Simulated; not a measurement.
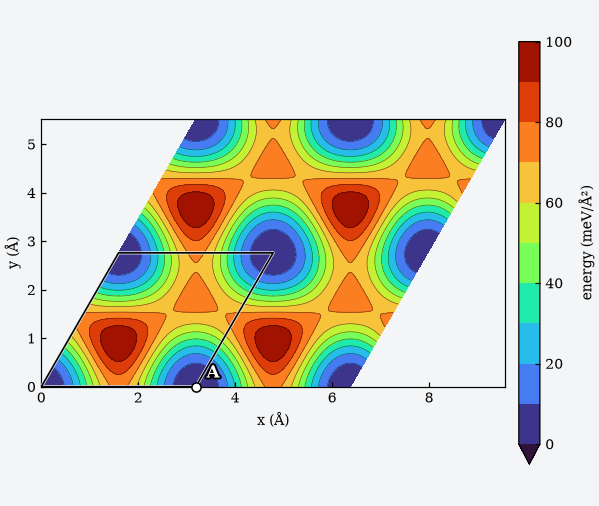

ZnO (P6_3mc, No. 186; 8 atoms in the cell). Gamma surface: rigid slide across a plane, one fault a cell; the plane is (0 0 1) of the conventional cell, and the faces at the cut hold Zn and O. Places are given modulo a cell vector. The map is drawn in real space over the plane of the slide. Nothing is relaxed (rigid halves, spacing across the cut fixed). The scan uses a 6 × 6 grid; 10 points were computed and 26 follow by symmetry. All energies are given in meV/Å² relative to the lowest grid point. Method: DFT LDA, scalar-relativistic, plane waves, PAW. Settings: cutoff 520 eV, k-mesh 10×10×3 in the order of the run's cell vectors, gaussian smearing 0.05 eV, no spin polarisation.

The picture shows filled contours, the outline of one cell of the 2 × 2 shown, the point A. Between grid points the surface is interpolated.

**Find the lowest pass out of the well at A.**

The easiest path leads from the well at (0/6, 0/6) of the cell vectors to its copy one period on. Its highest point lies about 70 meV/Å² above the bottom of the first well on the interpolated surface, at about (0.89, 0.55) of the cell vectors. The start is the relaxed structure and all else is held, so a fully relaxed path at this level can only be lower.

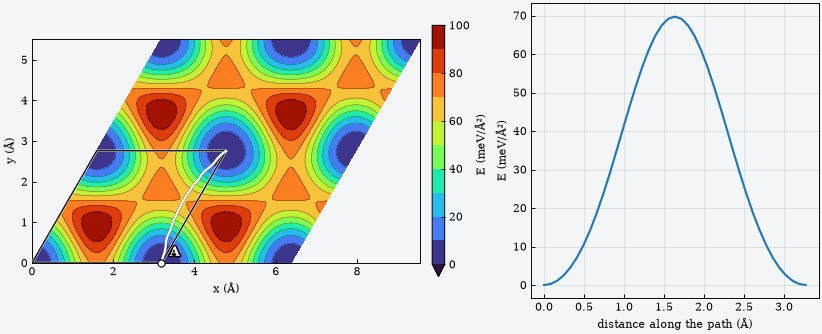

The picture shows filled contours, a line along the lowest path, the outline of one cell of the 2 × 2 shown, the energy along the path at the right. Between grid points the surface is interpolated.

PAW datasets: the set soft_1.

Timing: the run behind this (8 atoms in its input) needed 14 min (wall time) on 2 threads of Arm Neoverse N1. Command: `dft run input.yaml --threads 2 --pin off --max-ram 4096MiB --backend cpu --events-out ev --progress --plain --runs-dir out`. The host was shared, and the program was a development build.
